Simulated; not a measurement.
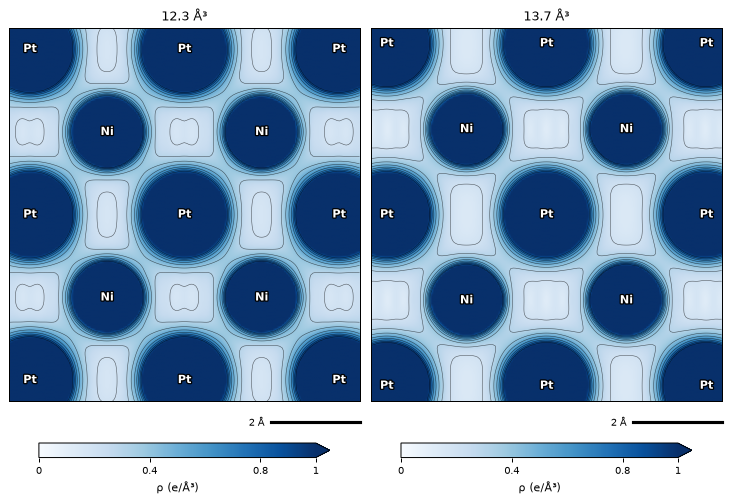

NiPt. The valence electron density of cells scaled evenly to different volumes (given per atom above each panel), on the (11̄0) plane of each (indices in the axes of the cell below), at one length scale and on one colour scale.

A structure from a database of computed crystals, not necessarily the ambient phase; spin-polarised.

Computed with Kohn-Sham DFT of a periodic cell, r2SCAN, built-in PAW.

In a PAW calculation such maps are meaningful between the atoms, not at the nuclei.

The largest cell:

```cif
data_structure
_symmetry_space_group_name_H-M 'P 1'
_symmetry_Int_Tables_number 1
_cell_length_a 2.7456
_cell_length_b 2.7456
_cell_length_c 3.6254
_cell_angle_alpha 90.000
_cell_angle_beta 90.000
_cell_angle_gamma 90.000
_cell_volume 27.33
loop_
_atom_site_label
_atom_site_type_symbol
_atom_site_fract_x
_atom_site_fract_y
_atom_site_fract_z
_atom_site_occupancy
Pt1 Pt 0.00000 0.00000 0.00000 1
Ni1 Ni 0.50000 0.50000 0.50000 1
```

| volume (Å³/atom) | Ni–Pt contact in the plane (Å) | ρ at its midpoint (e/Å³) | pressure (GPa) | largest moment (μB) | 
| --- | --- | --- | --- | --- |
| 12.35 | 2.568 | 0.411 | 16.6 | 0.92 | 
| 12.61 | 2.586 | ? | ? | ? | 
| 13.66 | 2.656 | 0.348 | −8.4 | 1.05 | 

> Estimate the missing row, and compare with the calculation.

Over the known rows ln ρ falls by 1.89 per Å of Ni–Pt distance (the line through the two), which gives 0.397 e/Å³ at 2.586 Å; the calculation gives 0.397 e/Å³. For the pressure, a straight line in volume between the neighbouring rows gives 11.6 GPa; the calculation gives 10.3, lower because pressure rises ever faster on compression. For the largest moment, a straight line in volume between the neighbouring rows gives 0.95 μB; the calculation gives 0.95.

Run times: 3 timed runs behind this (r2SCAN single point; inputs of 2 atoms) needed 19 to 31 s of wall time each, on 2 threads of AMD EPYC 7R43 (Zen 3). Launch command: `dft run input.yaml --threads 2 --pin off --max-ram 5632MiB --backend cpu --events-out ev --progress --plain --runs-dir out`. The hosts were shared with other jobs. The program was a development build.
